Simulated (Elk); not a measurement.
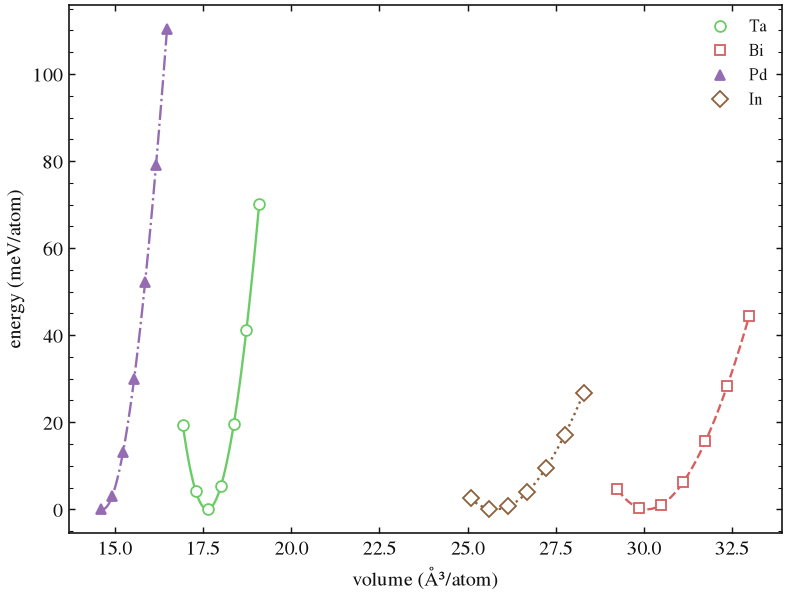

How it was computed, with Elk 11.2.3 (patched build): all-electron LAPW DFT, no spin polarisation; energies at scaled volumes of the given cell, shape and fractions fixed, counted from the fit's minimum, third-order Birch-Murnaghan fit. Level: PBEsol.

```
       setting             value
   occupations       Fermi–Dirac
smearing width           0.05 eV
    potentials  APW+lo converged
```

Energy against volume, with one curve for each element, for Bi, In, Pd and Ta (all in space group Im-3m (No. 229)).

Settings that differ: Ta: k mesh 11×11×11; Bi: k mesh 9×9×9; Pd: k mesh 12×12×12; In: k mesh 10×10×10.

The fitted equilibrium volumes, smallest first, are Pd 14.655, Ta 17.622, In 25.774, Bi 30.083 Å³/atom. The fitted bulk moduli, smallest first, are In 41.3, Bi 60.4, Pd 200.6, Ta 211.5 GPa.

Note: the fit and the printed pressures may not fully agree, or the minimum may lie near the end of the range (Pd); spin-orbit coupling left out, heavy elements (Bi).

One of the inputs:
```
tasks
  0

xctype
  22

rgkmax
  10.0

gmaxvr
  20.0

lmaxapw
  10

lmaxo
  8

nrmtscf
  1.5

nxlo
  2

lorbcnd
  .true.

nempty
  8

epspot
  1e-06

epsengy
  1e-05

maxscl
  120

stype
  3

swidth
  0.001837466

tforce
  .true.

sppath
  './'

avec
  -2.97118048095 2.97118048095 2.97118048095
  2.97118048095 -2.97118048095 2.97118048095
  2.97118048095 2.97118048095 -2.97118048095

atoms
  1
  'Pd.in'
  1
  0.0000000000 0.0000000000 0.0000000000   0.000 0.000 0.000

ngridk
  12 12 12
```

Command:
```bash
OMP_NUM_THREADS=2 elk
```

Wall times: PBEsol equation of state (2 runs), 86 s to 2.3 min each; PBEsol single point (2 runs), 1.9 to 2 min each. They ran on 2 threads of Arm Neoverse V1 or Arm Neoverse V2. Each time covers all that its run computed. The hosts were shared with other jobs, which can slow a run.
